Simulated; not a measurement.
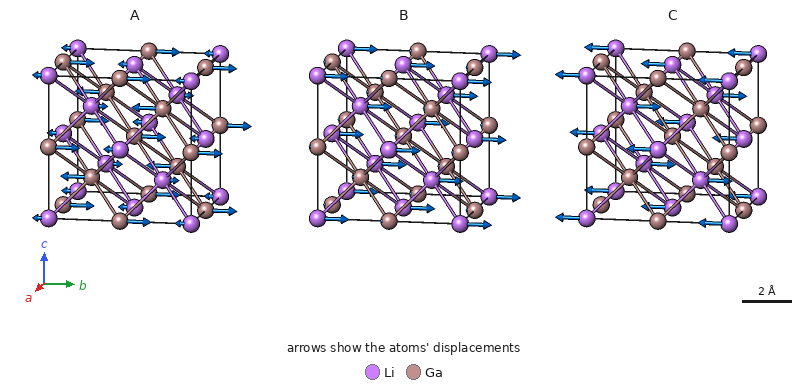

Modes of a crystal of LiGa relaxed at 2 GPa, space group Fd-3m (No. 227), at the zone centre (one member of each degenerate set). The blue arrows give the relative displacements of the atoms. The picture is a ball-and-stick view of the conventional cell (4 times the calculation's cell), seen slightly off an axis. Lengths and directions refer to the drawn axes.

All numbers below come from DFT LDA, scalar-relativistic, plane waves, PAW.

The frequencies depend somewhat on the k-mesh and the smearing.

Question: Give the symmetry species and the selection rules of each.

Answer: A is T₂g, Raman-active by symmetry (192 cm⁻¹). B is T₁u, infrared-active by symmetry (274 cm⁻¹). C is T₂g, Raman-active by symmetry (390 cm⁻¹). The crystal has a centre of inversion, so no mode is both. In a metal the free carriers screen the infrared response.

Cost: the LDA phonon run behind this needed 55 s of wall time on one thread of Arm Neoverse V2, with a peak memory of 0.88 GiB. The host was shared, so the time is rough. The program was a development build.
